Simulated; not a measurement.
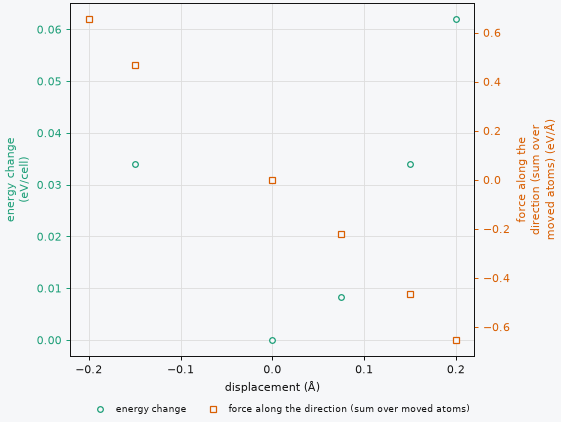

The plot gives the computed energy change and force along the direction (sum over moved atoms) against displacement for BaTe, space group Fm-3m (No. 225).

Starting cell:
```yaml
crystal:
  lattice:
    - [0.00000, 3.41000, 3.41000]
    - [3.41000, 0.00000, 3.41000]
    - [3.41000, 3.41000, 0.00000]
  atoms:
    - { symbol: Ba, position: [0.00000, 0.00000, 0.00000] }
    - { symbol: Te, position: [0.50000, 0.50000, 0.50000] }
```

Computed with an electronic-structure code: all atoms of one element of a crystal moved along a line, all else fixed, by plane-wave density functional theory with PAW datasets, free energies less that of the undisturbed cell; scalar-relativistic. Level: PBE, no spin polarisation.

- wave cutoff: 420 eV
- k mesh: 8×8×8
- occupations: Gaussian
- smearing width: 0.05 eV
- k shift: (0, 0, 0) (mesh steps)
- start: as given
- moved element: Te
- direction: (0, 0, −1) (Cartesian unit vector)

The points at displacement −0.15, −0.05, 0.1 and 0.2 follow from computed ones by symmetry.

The points at displacement −0.100 Å, −0.050 Å, 0.050 Å, 0.100 Å, 0.125 Å and 0.175 Å are left out of the plot. What values does the calculation give there?

```json
{"displacement (Å)": "-0.100", "energy change (eV/cell)": "0.0148", "force along the direction (sum over moved atoms) (eV/Å)": "0.30"}
{"displacement (Å)": "-0.050", "energy change (eV/cell)": "0.0037", "force along the direction (sum over moved atoms) (eV/Å)": "0.15"}
{"displacement (Å)": "0.050", "energy change (eV/cell)": "0.0037", "force along the direction (sum over moved atoms) (eV/Å)": "-0.15"}
{"displacement (Å)": "0.100", "energy change (eV/cell)": "0.0148", "force along the direction (sum over moved atoms) (eV/Å)": "-0.30"}
{"displacement (Å)": "0.125", "energy change (eV/cell)": "0.0234", "force along the direction (sum over moved atoms) (eV/Å)": "-0.38"}
{"displacement (Å)": "0.175", "energy change (eV/cell)": "0.0468", "force along the direction (sum over moved atoms) (eV/Å)": "-0.56"}
```

Caveats: reference crystal is not relaxed.

Run times: 8 of the runs behind this (PBE single point; inputs of 2 atoms) took 5.9 to 9.9 s of wall time each (median 8.3 s), on one thread (processor not recorded). Launch command: `dft run input.yaml --threads 1 --pin off --max-ram 1228MiB --backend cpu --events-out ev --progress --plain --runs-dir out`. The program was a development build.
